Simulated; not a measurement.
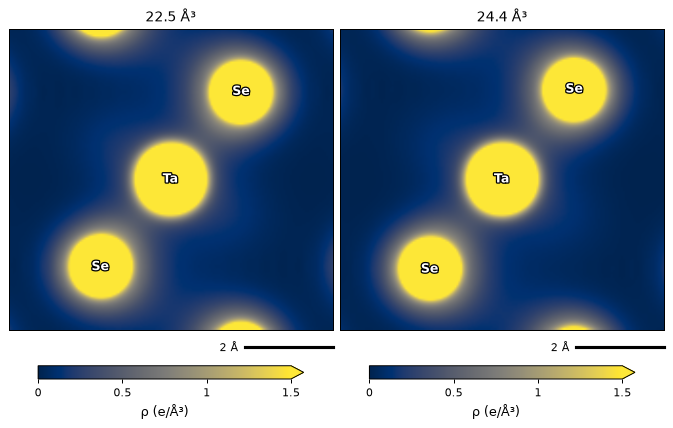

TaSe2. The valence pseudo-density of cells scaled evenly to different volumes (given per atom above each panel), on the (110) plane of each (indices in the axes of the cell below), at one length scale and on one colour scale.

A structure from a database of computed crystals, not necessarily the ambient phase.

These are results of an electronic-structure code, Kohn-Sham DFT of a periodic cell, revPBE, built-in PAW, not measurements.

In a PAW calculation such maps are meaningful between the atoms, not at the nuclei.

The largest cell:

```
Ta Se
1.0
     3.55604    0.00000    0.00000
    -1.77802    3.07962    0.00000
     0.00000    0.00000    6.68645
Ta Se
1 2
Direct
  0.00000 0.00000 0.00000
  0.33333 0.66667 0.24661
  0.66667 0.33333 0.75339
```

| volume (Å³/atom) | Ta–Se contact in the plane (Å) | ρ at its midpoint (e/Å³) | pressure (GPa) | 
| --- | --- | --- | --- |
| 22.53 | 2.564 | 0.492 | 7.6 | 
| 23.47 | 2.599 | ? | ? | 
| 24.41 | 2.633 | 0.445 | −1.0 | 

> Estimate the missing row, and compare with the calculation.

Over the known rows ln ρ falls by 1.46 per Å of Ta–Se distance (the line through the two), which gives 0.468 e/Å³ at 2.599 Å; the calculation gives 0.468 e/Å³. For the pressure, a straight line in volume between the neighbouring rows gives 3.3 GPa; the calculation gives 2.9, lower because pressure rises ever faster on compression.

Timing: 3 timed runs behind this (revPBE single point; inputs of 3 atoms) needed 1.7 to 1.8 s of wall time each, on 2 threads of Intel Xeon Platinum 8581C (Emerald Rapids). Launch command: `dft run input.yaml --threads 2 --pin off --max-ram 5120MiB --backend cpu --events-out ev --progress --plain --runs-dir out`. The hosts were shared, so the times are rough. The program was a development build.
